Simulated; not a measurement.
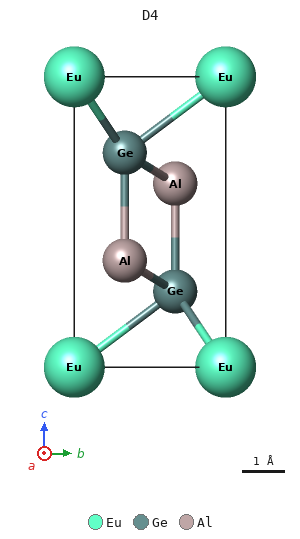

Crystalline EuAl₂Ge₂ (set up in P-3m1), relaxed (cell and atoms) with several dispersion corrections. The picture shows the result with D4. The picture is a ball-and-stick view of the cell of the calculation, seen along the a axis.

Computed with an electronic-structure code: PBE, built-in PAW. Settings: plane-wave cutoff 420 eV; k-point mesh 7 × 7 × 4; occupations fermi-dirac; smearing width 0.05 eV; collinear spin; cell and atoms relaxed; force threshold 0.01 eV/Å.

| dispersion correction | volume (Å³/atom) | a (Å) | c (Å) |
| --- | --- | --- | --- |
| D4 | 21.523 | 4.213 | 7.001 |
| D3(BJ) | 21.440 | 4.208 | 6.991 |
| D3(BJ)-ATM | ? | ? | ? |
| none | 22.358 | 4.262 | 7.105 |

Question: Fill in the missing row.

Answer: With D3(BJ)-ATM the volume falls between D4 (21.523) and none (22.358). The calculation gives 21.535 Å³/atom (a = 4.214 Å, c = 7.003 Å). In order of volume: D3(BJ) < D4 < D3(BJ)-ATM < none; the spread is 4.3 %.

Whether another phase lies lower wasn't checked.

Limits of the set-up: 4f states are treated without a Hubbard U.

Run times: 4 timed runs behind this (inputs of 5 atoms) needed 56 s of wall time each, on 2 threads of Arm Neoverse V1. For example: PBE cell relaxation, 56 s; PBE+D4 cell relaxation, 56 s; PBE+D3(BJ) cell relaxation, 56 s. The times give a sense of scale, and aren't a controlled comparison. The hosts were shared with other jobs. The program was a development build.
